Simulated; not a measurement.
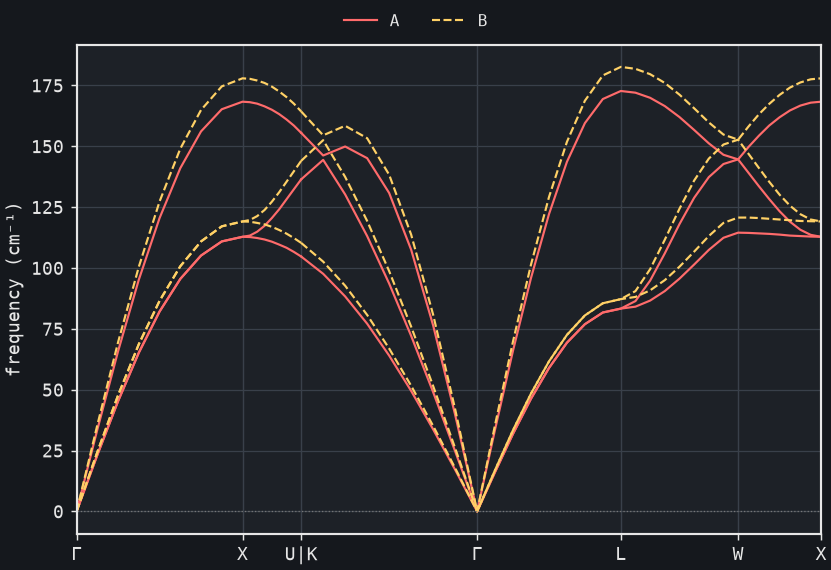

The figure compares two calculations of the phonon dispersion along Γ–X–U|K–Γ–L–W–X. The first is for Pt, space group Fm-3m (No. 225).

Structure:
```
Pt
1.0
     0.00000    2.00029    2.00029
     2.00029    0.00000    2.00029
     2.00029    2.00029    0.00000
Pt
1
Direct
  0.00000 0.00000 0.00000
```

Calculation: harmonic phonon frequencies at points of high symmetry, interpolated from the force constants of a q mesh with the long-range term in polar insulators, imaginary frequencies are negative; plane waves with PAW datasets, Γ-centred k mesh. Level: PBE, no spin polarisation.

- wave cutoff: 420 eV
- k mesh: 20×20×20
- occupations: Fermi–Dirac
- smearing width: 0.15 eV
- volume relative to the relaxed cell: 1.02
- phonon method: linear response
- q mesh: 2×2×2

In the second, the cell is compressed by 2.0 % in volume, to 15.69 Å³/atom.

Question: Which of A and B is the second calculation, and what did the change do?

Answer: B. The highest frequency on the path rises from 172.7 to 182.6 cm⁻¹ (+5.7 %) and the lowest frequency at U rises from 104.7 to 110.3 cm⁻¹ (+5.3 %). The shift of the highest frequency on the path amounts to a Grüneisen parameter of 2.81.

For both, limits of the calculation: metal sensitive to the k mesh.

Timing: of two timed runs behind this (PBE phonon), the shorter needed 65 s of wall time and the longer 66 s, on one thread of Intel Xeon Platinum 8488C (Sapphire Rapids). Launch command: `dft run input.yaml --threads 1 --pin off --max-ram 3072MiB --backend cpu --events-out ev --progress --plain --runs-dir out`. The hosts were shared, so the times are rough. The program was a development build.
